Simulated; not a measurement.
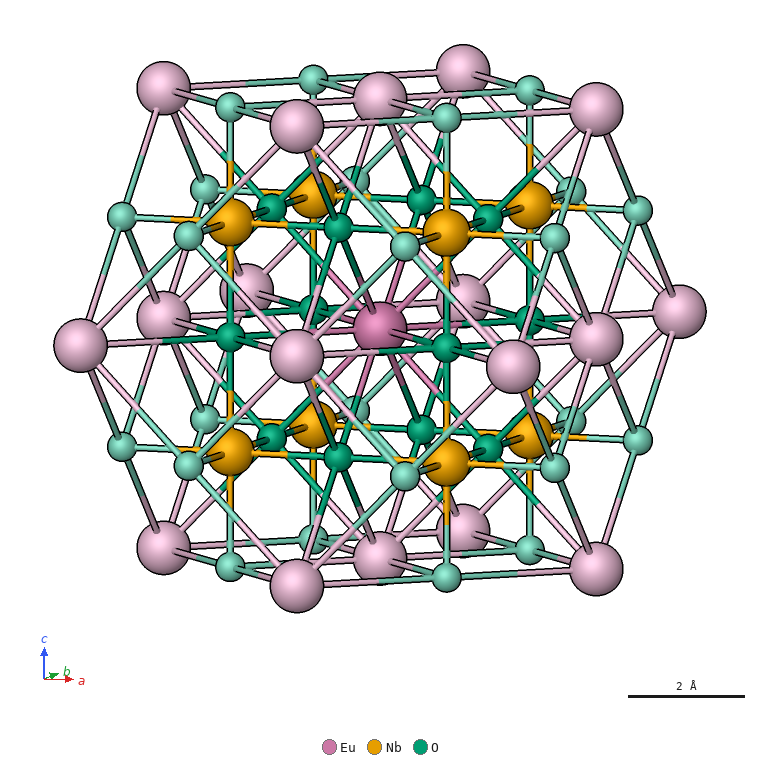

Figure 1. The structure as given in the input (ball-and-stick view of the cell of the calculation, seen slightly off an axis; neighbours outside the cell are drawn fainter).

**Run report: EuNbO3, single-point calculation (part 1 of 4)**

System: EuNbO3 (Pm-3m, 5 atoms in the cell).
Method: DFT PBEsol+U, spin-orbit coupling, plane waves, PAW, Ueff = 6 eV on Eu atom 1 f; Ueff = 6 eV on Nb atom 2 d.

The structure derives from an entry of the Crystallography Open Database. The run did not end well. It belongs to a series of runs on one base structure; here: canted directions held.

## Input file
```yaml
crystal:
  lattice:
    - [4.02753091, 0.0, 0.0]
    - [0.0, 4.02753091, 0.0]
    - [0.0, 0.0, 4.02753091]
  atoms:
    - { symbol: Eu, position: [0.5, 0.5, 0.5], spin: 7.0, spin_axis: [0.0, 0.0, 1.0] }
    - { symbol: Nb, position: [0.0, 0.0, 0.0], spin: 1.0, spin_axis: [1.0, 0.0, 0.0] }
    - { symbol: O, position: [0.5, 0.0, 0.0] }
    - { symbol: O, position: [0.0, 0.5, 0.0] }
    - { symbol: O, position: [0.0, 0.0, 0.5] }
basis:
  ecutwfc: 420
  ecutrho_ratio: 4
kpoints:
  mp_grid: { grid: [5, 5, 5] }
hamiltonian:
  xc: pbesol
  hubbard:
    sites:
      - { site: 0, l: f, u_eff: 6.0, starting_ns: [{ occupation_matrix: s0 }] }
      - { site: 1, l: d, u_eff: 6.0, starting_ns: [{ occupation_matrix: s1 }] }
    double_counting: amf
    occupation_matrices:
      s0:
        spinor_matrix:
          - [[0.97, 0.0], [0.0, 0.0], [0.0, 0.0], [0.0, 0.0], [0.0, 0.0], [0.0, 0.0], [0.0, 0.0], [0.0, 0.0], [0.0, 0.0], [0.0, 0.0], [0.0, 0.0], [0.0, 0.0], [0.0, 0.0], [0.0, 0.0]]
          - [[0.0, 0.0], [0.97, 0.0], [0.0, 0.0], [0.0, 0.0], [0.0, 0.0], [0.0, 0.0], [0.0, 0.0], [0.0, 0.0], [0.0, 0.0], [0.0, 0.0], [0.0, 0.0], [0.0, 0.0], [0.0, 0.0], [0.0, 0.0]]
          - [[0.0, 0.0], [0.0, 0.0], [0.97, 0.0], [0.0, 0.0], [0.0, 0.0], [0.0, 0.0], [0.0, 0.0], [0.0, 0.0], [0.0, 0.0], [0.0, 0.0], [0.0, 0.0], [0.0, 0.0], [0.0, 0.0], [0.0, 0.0]]
          - [[0.0, 0.0], [0.0, 0.0], [0.0, 0.0], [0.97, 0.0], [0.0, 0.0], [0.0, 0.0], [0.0, 0.0], [0.0, 0.0], [0.0, 0.0], [0.0, 0.0], [0.0, 0.0], [0.0, 0.0], [0.0, 0.0], [0.0, 0.0]]
          - [[0.0, 0.0], [0.0, 0.0], [0.0, 0.0], [0.0, 0.0], [0.97, 0.0], [0.0, 0.0], [0.0, 0.0], [0.0, 0.0], [0.0, 0.0], [0.0, 0.0], [0.0, 0.0], [0.0, 0.0], [0.0, 0.0], [0.0, 0.0]]
          - [[0.0, 0.0], [0.0, 0.0], [0.0, 0.0], [0.0, 0.0], [0.0, 0.0], [0.97, 0.0], [0.0, 0.0], [0.0, 0.0], [0.0, 0.0], [0.0, 0.0], [0.0, 0.0], [0.0, 0.0], [0.0, 0.0], [0.0, 0.0]]
          - [[0.0, 0.0], [0.0, 0.0], [0.0, 0.0], [0.0, 0.0], [0.0, 0.0], [0.0, 0.0], [0.97, 0.0], [0.0, 0.0], [0.0, 0.0], [0.0, 0.0], [0.0, 0.0], [0.0, 0.0], [0.0, 0.0], [0.0, 0.0]]
          - [[0.0, 0.0], [0.0, 0.0], [0.0, 0.0], [0.0, 0.0], [0.0, 0.0], [0.0, 0.0], [0.0, 0.0], [0.02, 0.0], [0.0, 0.0], [0.0, 0.0], [0.0, 0.0], [0.0, 0.0], [0.0, 0.0], [0.0, 0.0]]
          - [[0.0, 0.0], [0.0, 0.0], [0.0, 0.0], [0.0, 0.0], [0.0, 0.0], [0.0, 0.0], [0.0, 0.0], [0.0, 0.0], [0.02, 0.0], [0.0, 0.0], [0.0, 0.0], [0.0, 0.0], [0.0, 0.0], [0.0, 0.0]]
          - [[0.0, 0.0], [0.0, 0.0], [0.0, 0.0], [0.0, 0.0], [0.0, 0.0], [0.0, 0.0], [0.0, 0.0], [0.0, 0.0], [0.0, 0.0], [0.02, 0.0], [0.0, 0.0], [0.0, 0.0], [0.0, 0.0], [0.0, 0.0]]
          - [[0.0, 0.0], [0.0, 0.0], [0.0, 0.0], [0.0, 0.0], [0.0, 0.0], [0.0, 0.0], [0.0, 0.0], [0.0, 0.0], [0.0, 0.0], [0.0, 0.0], [0.02, 0.0], [0.0, 0.0], [0.0, 0.0], [0.0, 0.0]]
          - [[0.0, 0.0], [0.0, 0.0], [0.0, 0.0], [0.0, 0.0], [0.0, 0.0], [0.0, 0.0], [0.0, 0.0], [0.0, 0.0], [0.0, 0.0], [0.0, 0.0], [0.0, 0.0], [0.02, 0.0], [0.0, 0.0], [0.0, 0.0]]
          - [[0.0, 0.0], [0.0, 0.0], [0.0, 0.0], [0.0, 0.0], [0.0, 0.0], [0.0, 0.0], [0.0, 0.0], [0.0, 0.0], [0.0, 0.0], [0.0, 0.0], [0.0, 0.0], [0.0, 0.0], [0.02, 0.0], [0.0, 0.0]]
          - [[0.0, 0.0], [0.0, 0.0], [0.0, 0.0], [0.0, 0.0], [0.0, 0.0], [0.0, 0.0], [0.0, 0.0], [0.0, 0.0], [0.0, 0.0], [0.0, 0.0], [0.0, 0.0], [0.0, 0.0], [0.0, 0.0], [0.02, 0.0]]
      s1:
        spinor_matrix:
          - [[0.02, 0.0], [0.0, 0.0], [0.0, 0.0], [0.0, 0.0], [0.0, 0.0], [0.0, 0.0], [0.0, 0.0], [0.0, 0.0], [0.0, 0.0], [0.0, 0.0]]
          - [[0.0, 0.0], [0.02, 0.0], [0.0, 0.0], [0.0, 0.0], [0.0, 0.0], [0.0, 0.0], [0.0, 0.0], [0.0, 0.0], [0.0, 0.0], [0.0, 0.0]]
          - [[0.0, 0.0], [0.0, 0.0], [0.02, 0.0], [0.0, 0.0], [0.0, 0.0], [0.0, 0.0], [0.0, 0.0], [0.0, 0.0], [0.0, 0.0], [0.0, 0.0]]
          - [[0.0, 0.0], [0.0, 0.0], [0.0, 0.0], [0.02, 0.0], [0.0, 0.0], [0.0, 0.0], [0.0, 0.0], [0.0, 0.0], [0.0, 0.0], [0.0, 0.0]]
          - [[0.0, 0.0], [0.0, 0.0], [0.0, 0.0], [0.0, 0.0], [0.495, 0.0], [0.0, 0.0], [0.0, 0.0], [0.0, 0.0], [0.0, 0.0], [0.475, 0.0]]
          - [[0.0, 0.0], [0.0, 0.0], [0.0, 0.0], [0.0, 0.0], [0.0, 0.0], [0.02, 0.0], [0.0, 0.0], [0.0, 0.0], [0.0, 0.0], [0.0, 0.0]]
          - [[0.0, 0.0], [0.0, 0.0], [0.0, 0.0], [0.0, 0.0], [0.0, 0.0], [0.0, 0.0], [0.02, 0.0], [0.0, 0.0], [0.0, 0.0], [0.0, 0.0]]
          - [[0.0, 0.0], [0.0, 0.0], [0.0, 0.0], [0.0, 0.0], [0.0, 0.0], [0.0, 0.0], [0.0, 0.0], [0.02, 0.0], [0.0, 0.0], [0.0, 0.0]]
          - [[0.0, 0.0], [0.0, 0.0], [0.0, 0.0], [0.0, 0.0], [0.0, 0.0], [0.0, 0.0], [0.0, 0.0], [0.0, 0.0], [0.02, 0.0], [0.0, 0.0]]
          - [[0.0, 0.0], [0.0, 0.0], [0.0, 0.0], [0.0, 0.0], [0.475, 0.0], [0.0, 0.0], [0.0, 0.0], [0.0, 0.0], [0.0, 0.0], [0.495, 0.0]]
    ns_hold: { iters: 8 }
scf:
  occupations: { method: gaussian, width: 0.05 }
  lower_state_search: "off"
  max_iter: 150
output:
  forces: true
  stress: true
  eigenvalues: true
  populations: true
  hubbard: { sites: [{ site: 0, l: f }, { site: 1, l: d }] }
  write_density: true
  write_potential: true
  elf: true
  volumetric_format: npy
magnetization:
  noncollinear: true
  spin_orbit: true
  spin_locking: { lock_directions: true }
```

Run on 4 threads of Arm Neoverse V2, 24 GiB of memory available, shared host.

Run as:
```bash
dft run input.yaml --threads 4 --pin off --max-ram 6144MiB --backend cpu --events-out ev --progress --plain --runs-dir out
```

## Log
```
Warning: output.stress: scf.convergence.dr2_threshold = 1e-7 eV (the SCF's general default) is looser than the 5e-10 eV advised for a printed stress (1e-10 eV for each atom of the cell: 5). What an SCF threshold leaves in a stress goes as its square root, and in the free energy as the threshold itself, and one threshold admits the most on a small cell: of the crystals measured, under no hybrid functional and no lock of the moments, on runs that ended without the residual-converged pass, on stresses that held no estimate of that error, the worst erred by over 100 MPa in a component at 1e-7 eV an atom and by under 5 at 1e-10. Set scf.convergence.dr2_threshold to 5e-10 eV or tighter. The threshold is an SCF's pass mark: one that does not reach it within its budget of iterations ends unconverged, or closes short of it on a stop that the run arms, and scf.convergence.dr2_threshold's page says what that costs each kind of run
Warning: output.stress: the lock of the moments that magnetization.spin_locking holds to the close lets an SCF meet its threshold on dr2 anywhere within the lock's freeze window, and the stress can move with the moments there: no threshold on dr2 bounds that. The window is the square root of the freeze energy over magnetization.spin_locking.lambda. Set magnetization.spin_locking.freeze_energy_tol to 1e-7 of magnetization.spin_locking.lambda or tighter (1e-7 eV at magnetization.spin_locking.lambda's default), and hold the SCF's own gates tight with it: the threshold on dr2 and, on a non-collinear run, whose gate on the magnetisation can be let go, scf.convergence.magnetization_residual_energy_tol, under 2e-7 eV over the cell's volume in cubic angstroms (a run under these bars is not thereby shown to hold its stress)
Eu: projections on atomic orbitals take those of the free atom [Kr 4d10] 4f7 5s2 5p6 5d0 6s2, of charge +0.00 (hamiltonian.pseudopotentials.projection_atoms); the dataset's partial waves leave at most 9.9e-4 of an orbital's norm unspanned inside its sphere
Nb: projections on atomic orbitals take those of the free atom [Ar 3d10] 4s2 4p6 4d4 5s1, of charge +0.00 (hamiltonian.pseudopotentials.projection_atoms); the dataset's partial waves leave at most 2.8e-8 of an orbital's norm unspanned inside its sphere
O: projections on atomic orbitals take those of the free atom [He] 2s2 2p4, of charge +0.00 (hamiltonian.pseudopotentials.projection_atoms); the dataset's partial waves leave at most 1.5e-11 of an orbital's norm unspanned inside its sphere
band count auto-derived: 62, from the close of a first SCF at 58 (N_el = 48.0; filled up to band 48; 58 by the electrons, moments and atoms)
Engine: dft, aarch64-unknown-linux-gnu
Pseudopotentials: kind: paw_fr
Pseudopotential: Eu, paw_fr, valence charge 17, recommended cutoff 420 eV (normal), Eu.paw#standard-fr
Pseudopotential: Nb, paw_fr, valence charge 13, recommended cutoff 420 eV (normal), Nb.paw#standard-fr
Pseudopotential: O, paw_fr, valence charge 6, recommended cutoff 420 eV (normal), O.paw#standard-fr
Functional definition: PBEsol
  exchange = pbesol_x
  correlation = pbesol_c
Crystal: 5 atoms, lattice volume = 65.331 Å³
Basis set: ecut = 420 eV, 1309 PW (Γ), exchange–correlation on 54×54×54 points (8 copies of the dense FFT grid, shifted against one another)
Bands: 58, of which v1, the nominal top of the filled ones, is band 48 counted from 1 (47 counted from 0)
Symmetry: 2 space group operations + 2 with time reversal
Magnetic group: BNS 10.46 (UNI 53), of the structure as read, at distance tolerance 4.0e-5 Å
k-points: 39 of 125 (time reversal used)
Projection manifold: j_resolved (fully-relativistic pseudo-atomic orbitals)
Non-local potential: Eu, projectors of the file, l = 0: 3, l = 1: 4, l = 2: 4, l = 3: 6
Non-local potential: Nb, projectors of the file, l = 0: 3, l = 1: 4, l = 2: 4, l = 3: 2
Non-local potential: O, projectors of the file, l = 0: 2, l = 1: 4, l = 2: 2
PAW form: soft (Blöchl's): semilocal exchange-correlation on the pseudo side does not see the compensation charge
PAW frozen core: Eu, regenerated for the run's functional, and the local potential with it (the file was generated under x = pbe(κ = 0.804, μ = 0.2195149727645171), c = pbe(β = 0.06672455060314922))
PAW frozen core: Nb, regenerated for the run's functional, and the local potential with it (the file was generated under x = pbe(κ = 0.804, μ = 0.2195149727645171), c = pbe(β = 0.06672455060314922))
PAW frozen core: O, regenerated for the run's functional, and the local potential with it (the file was generated under x = pbe(κ = 0.804, μ = 0.2195149727645171), c = pbe(β = 0.06672455060314922))
PAW one-centre angular grid: Eu, 590 points (default); XC on 64 Gauss nodes
PAW one-centre angular grid: Nb, 590 points (default); XC on 64 Gauss nodes
PAW one-centre angular grid: O, 110 points (default); XC on 64 Gauss nodes
Initial density: superposition of atomic densities (chi_scale 0.1, normalization cell, long waves kept (reshape's long-wave potential 0.01 eV rms))
Starting moments: Σ|m| = 8 μB on 2 of 5 sites
Initial wavefunctions: pseudopotential atomic-orbital guess
Functional: x = pbesol(κ = 0.804, μ = 0.12345679012345678), c = pbesol(β = 0.046)
```

The run behind this (5 atoms in its input) was stopped at its time limit after 3.6 min of wall time on 4 threads of Arm Neoverse V2. The machine was shared, and the program was a development build.
